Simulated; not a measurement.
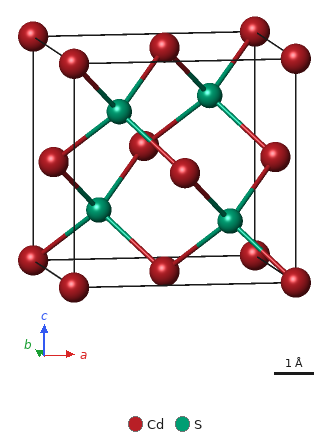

Phonons of a crystal of CdS, at the zone centre. The picture is a ball-and-stick view of the conventional cell (4 times the calculation's cell), seen slightly off an axis. Lengths and directions refer to the drawn axes.

Computed with an electronic-structure code, DFT PBEsol, scalar-relativistic, plane waves, PAW.

Input
```yaml
crystal:
  lattice:
    - [0.0, 2.9122812306, 2.9122812306]
    - [2.9122812306, 0.0, 2.9122812306]
    - [2.9122812306, 2.9122812306, 0.0]
  atoms:
    - { symbol: Cd, position: [0.0, 0.0, 0.0] }
    - { symbol: S, position: [0.25, 0.25, 0.25] }
basis:
  ecutwfc: 420
kpoints:
  mp_grid: { grid: [8, 8, 8] }
hamiltonian:
  xc: pbesol
scf:
  occupations: { method: fixed }
output:
  eigenvalues: true
phonons:
  method: dfpt
  dielectric: true
  rigid_motions: translations
  raman: true
  eigenvectors: true
```

Command:
```bash
dft run input.yaml --threads 1 --pin off --max-ram 4096MiB --backend cpu --events-out ev --progress --plain --runs-dir out
```

Frequencies are those without the non-analytic (LO–TO) term.

> List the optical modes.

The calculation's cell holds 2 atoms, so there are 3 optical modes, in 1 level. The optical modes span T₂. No level is unstable.

| level | symmetry | frequency (cm⁻¹) | activity |
| --- | --- | --- | --- |
| 1 | T₂ | 233 | infrared- and Raman-active |

The displacement patterns (one member of each degenerate set):

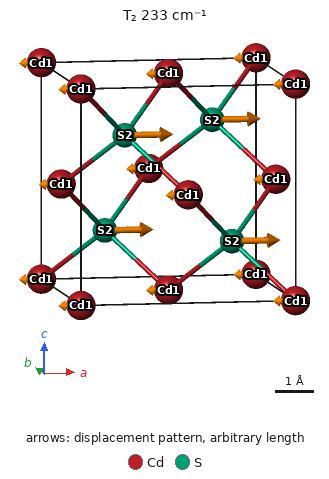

The PBEsol phonon run behind this took 7.7 min (wall time) on one thread of Intel Xeon Platinum 8259CL (Skylake/Cascade Lake), with a peak memory of 1.1 GiB. The host was shared with other jobs. The program was a development build.
